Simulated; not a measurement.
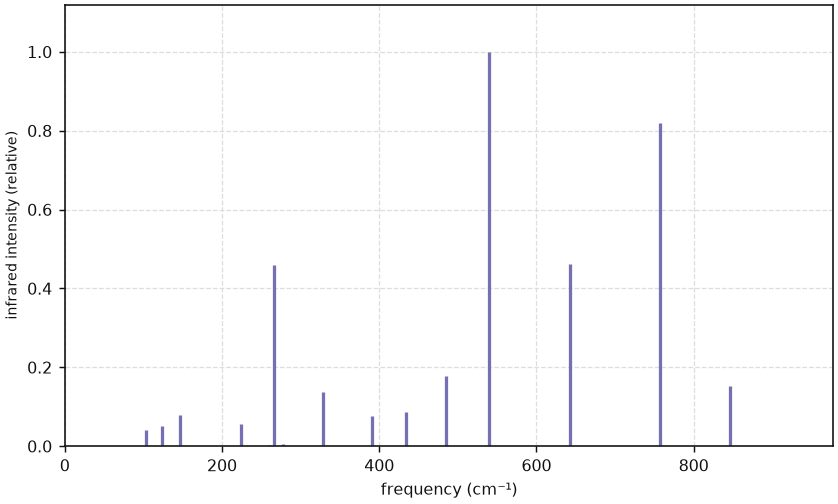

Plotted: infrared spectrum of the zone-centre phonons. The spectrum is scaled to its strongest line. These are zero-field (TO) frequencies; inactive modes don't show.

How it was computed, with an electronic-structure code: perturbation theory at the zone centre of a relaxed insulator, optical modes (intensities summed over a level), dielectric tensors and Born charges, a negative frequency is imaginary, spin-unpolarised plane waves. Level: PBEsol.

### For which of these solids was it computed?
A. BaBrF, P4/nmm (No. 129), 24.5 Å³/atom
B. SrGeO₃, Pm-3m (No. 221), 11.0 Å³/atom
C. CdWO₄, P2/c (No. 13), 12.5 Å³/atom

C, CdWO₄: strongest line at 539.3, highest clear line at 846.2 cm⁻¹. The others give: BaBrF, strongest line at 195.9, highest clear line at 262.8 cm⁻¹; SrGeO₃, strongest line at 252.1, highest clear line at 600.0 cm⁻¹.

For SrGeO₃, limits of the calculation: response not fully shown to be converged on the k mesh.

Run times: 3 timed runs behind this (PBEsol phonon) needed 16 s to 8.3 min of wall time each, on 4 threads of various Arm Neoverse and Intel Xeon processors. The hosts were shared, and the program was a development build.
